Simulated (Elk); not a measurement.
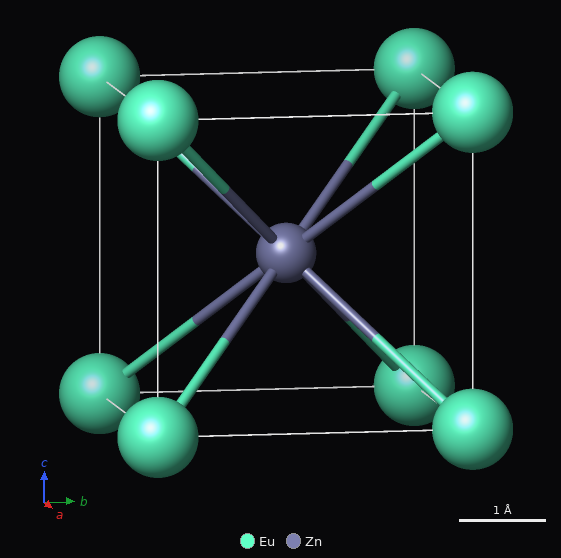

This ball-and-stick model is shown slightly off an axis. The conventional unit cell is drawn as a box.

Cell parameters: a = 3.757 Å, b = 3.757 Å, c = 3.757 Å, α = 90.00°, β = 90.00°, γ = 90.00°.

Question: Determine the stoichiometry.

Answer: EuZn. The cell holds 1 Eu, 1 Zn, counting shared atoms by their share.

Question: Determine the space group.

Answer: Pm-3m (No. 221), with Eu on 1a and Zn on 1b.

Question: To which structure type does it belong?

Answer: Caesium chloride (CsCl, B2) type.

Question: What lies around Zn?

Answer: Each Zn has eight Eu in a cubic arrangement at about 3.3 Å.

Question: In how many dimensions do the bonds extend?

Answer: The bonds build a three-dimensional framework.

Its origin is a structure as deposited in the Crystallography Open Database. The cell was then strained or its atoms displaced on purpose. Elk was used for an electronic-structure calculation on it.

Run time: the Elk run behind this (2 atoms in its input) took 43 s of wall time on one thread of AMD EPYC 9R14 (Zen 4). Command: `OMP_NUM_THREADS=1 elk`. The host was shared, so the time is rough.
